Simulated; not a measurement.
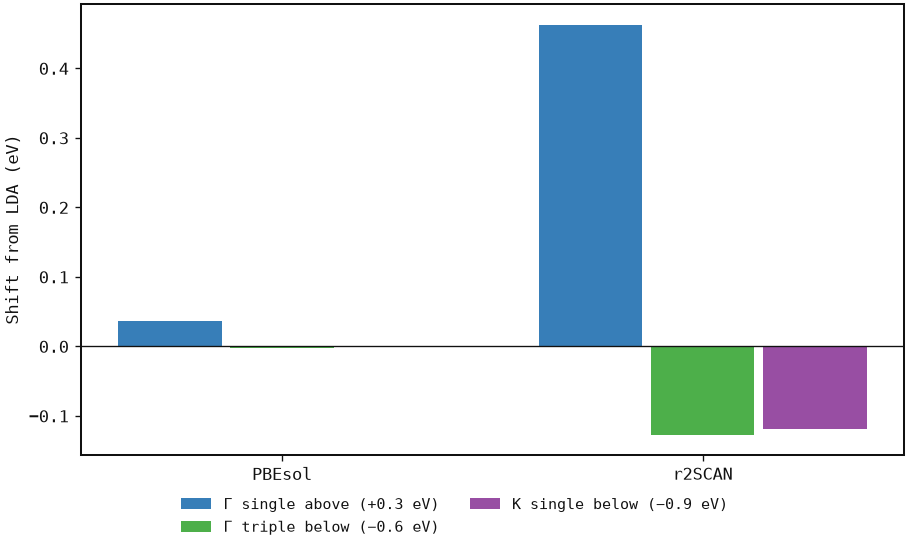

Levels near the Fermi level of antifluorite-type Ir2P, space group Fm-3m (No. 225), 3 atoms in the primitive cell (cubic a = 5.535 Å), a metal, by three methods on one cell, as shifts from LDA. Each level is counted from the Fermi level of its run and named by k point, degeneracy (spin aside) and side; the legend gives its LDA energy. The cell is at −5 GPa in LDA.

Q: Which method departs most from LDA, and how?

A: r2SCAN: it moves Γ single above by +0.46 eV, Γ triple below by −0.13 eV and K single below by −0.12 eV. At these levels the other method stays within 0.04 eV of LDA.

```csv
method,Γ single above (eV),Γ triple below (eV),K single below (eV)
LDA,0.34,−0.55,−0.87
PBEsol,0.38,−0.56,−0.87
r2SCAN,0.80,−0.68,−0.99
```

Settings. LDA: all-electron LAPW, 8×8×8 k mesh, Fermi-Dirac smearing of 0.05 eV. PBEsol: all-electron LAPW, 8×8×8 k mesh, Fermi-Dirac smearing of 0.05 eV. r2SCAN: all-electron LAPW, 8×8×8 k mesh, Fermi-Dirac smearing of 0.05 eV. No run carries moments or holds spin-orbit coupling.

Spin-orbit coupling is left out, which matters for Ir. The Fermi levels are those of this mesh and smearing.

Wall times with 3 atoms in the input: PBEsol band structure, 6.8 s; LDA band structure, 7.6 s; r2SCAN band structure, 7.6 s. They ran on 2 threads of AMD EPYC 9R45 (Zen 5). Each time covers all that its run computed. The hosts were shared with other jobs. The program was a development build.
